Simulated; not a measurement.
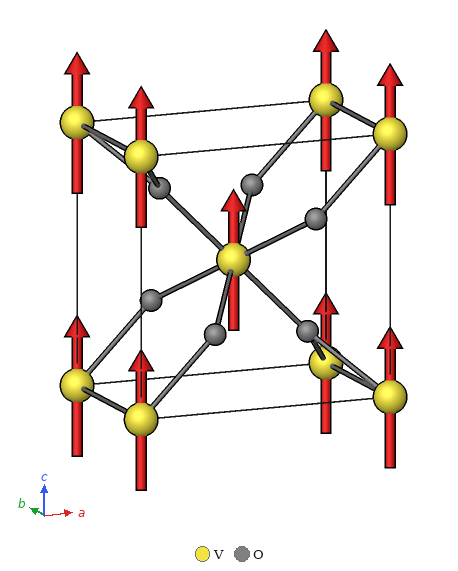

Ball-and-stick drawing of the structure, looking slightly off an axis. The wireframe shows the simulation cell. Arrows are the site magnetic moments above 0.25 μB (those induced on non-metal atoms are left out); longer means larger, and red and blue are up and down (without spin-orbit coupling the axis itself is arbitrary).

This is the state reached for VO$_{2}$. Run with DFT PBE, scalar-relativistic, plane waves, PAW and these settings: plane-wave cutoff 420 eV, the zone sampled with 8×12×8 points, Gaussian smearing of 0.1 eV, collinear spins.

What is the magnetic arrangement?

Answer. Ferromagnetic (within this cell). Site moments: 2 V +0.8 μB. The net spin moment of the whole cell is 2.0 μB, including what lies between the atoms and on sites without an arrow.

The cell started as an entry, possibly a prediction, of the Crystallography Open Database. It was relaxed at fixed volume with the program, DFT PBE, scalar-relativistic, plane waves, PAW.

At this level of theory the cell isn't at rest (compressed, at 16 GPa), so its distances can differ from those at equilibrium, the more so the softer the solid, and its magnetic state may change on relaxation.

The PBE fixed-volume relaxation behind this (6 atoms in its input) took 2 min (wall time) on one thread of Intel Xeon Platinum 8488C (Sapphire Rapids), with a peak memory of 0.9 GiB. The command was `dft run input.yaml --threads 1 --pin off --max-ram 2560MiB --backend cpu --events-out ev --progress --plain --runs-dir out`. The host was shared, and the program was a development build.
